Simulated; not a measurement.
System: Ta₂C, space group P-3m1 (No. 164).

Input file:
```
crystal:
  lattice:
    - [3.0771439007, 0.0, 0.0]
    - [-1.5385719503, 2.6648847891, 0.0]
    - [0.0, 0.0, 4.8880952692]
  atoms:
    - { symbol: Ta, position: [0.3333333333, 0.6666666667, 0.2530775844] }
    - { symbol: Ta, position: [0.6666666667, 0.3333333333, 0.7469224156] }
    - { symbol: C, position: [0.0, 0.0, 0.0] }
basis:
  ecutwfc: 420
kpoints:
  mp_grid: { grid: [18, 18, 8] }
hamiltonian:
  xc: lda
scf:
  occupations: { method: fermi_dirac, width: 0.15 }
output:
  eigenvalues: true
phonons:
  method: dfpt
  eigenvectors: true
```

Command:
```bash
dft run input.yaml --threads 1 --pin off --max-ram 3072MiB --backend cpu --events-out ev --progress --plain --runs-dir out
```

Computed with an electronic-structure code: harmonic phonon frequencies at the zone centre with atoms at rest in the given cell, without the long-range term of polar modes, the three translations left out, imaginary frequencies are negative; plane waves with PAW datasets, Γ-centred k mesh. Level: LDA, no spin polarisation.

- wave cutoff: 420 eV
- k mesh: 18×18×8
- occupations: Fermi–Dirac
- smearing width: 0.15 eV
- pressure: 0 GPa
- phonon method: linear response

Describe the result: the zone-centre optical phonon frequencies (the three acoustic modes are left out).

No frequency is imaginary, so the structure is stable to these displacements (zone-boundary modes weren't tested here). The highest mode lies at 674.0 cm⁻¹. The optical modes lie at 130.3 (×2), 220.0, 655.3, 674.0 (×2) cm⁻¹.

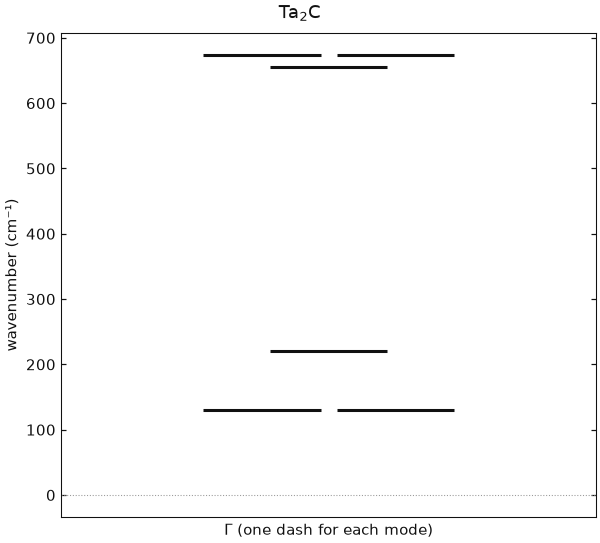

Limits of the calculation: metal sensitive to the k mesh.

Timing: a run of the LDA phonon calculation behind this took 3 min of wall time on one thread of Intel Xeon Platinum 8488C (Sapphire Rapids), with a peak memory of 1.8 GiB. The host was shared with other jobs. The program was a development build.
